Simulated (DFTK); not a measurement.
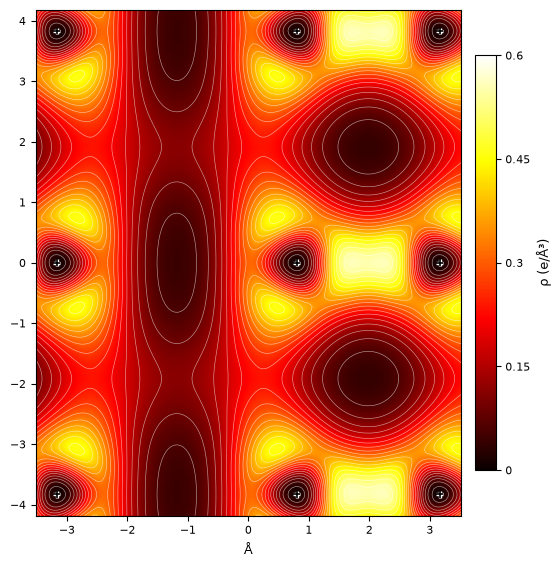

The valence charge density (pseudo) on a plane through atoms (crosses mark nuclei in the plane).

Level of theory: DFTK, Kohn-Sham DFT of a periodic cell, PBEsol, dojo.nc.sr.PBEsol.v0_4_1.standard.upf.

Candidates:
A. Si, a = 3.83 Å, b = 3.83 Å, c = 6.33 Å, α = 90.00°, β = 90.00°, γ = 120.00°. Space group P6₃/mmc; a structure from a database of computed crystals, not necessarily the ambient phase.
B. SiO2, a = 7.95 Å, b = 7.95 Å, c = 7.85 Å, α = 90.00°, β = 90.00°, γ = 120.00°. Space group R32; a structure from a database of computed crystals, not necessarily the ambient phase.
C. PdPt, a = 2.77 Å, b = 2.77 Å, c = 13.68 Å, α = 90.00°, β = 90.00°, γ = 120.00°. Space group R-3m; a structure from a database of computed crystals, not necessarily the ambient phase.

**Which candidate gave the map?**

Candidate A: Si on the (11̄0) plane of the conventional cell, which holds Si. Si–Si (2.37 Å): ρ is about 0.55 e/Å³ halfway.

Timing: 3 timed runs behind this (PBEsol single point; inputs of 2 to 9 atoms) took 4 to 17 min of wall time each, on one thread of various AMD EPYC and Intel Xeon processors. Launch command: `julia --threads=1 run.jl`. The hosts were shared, so the times are rough.
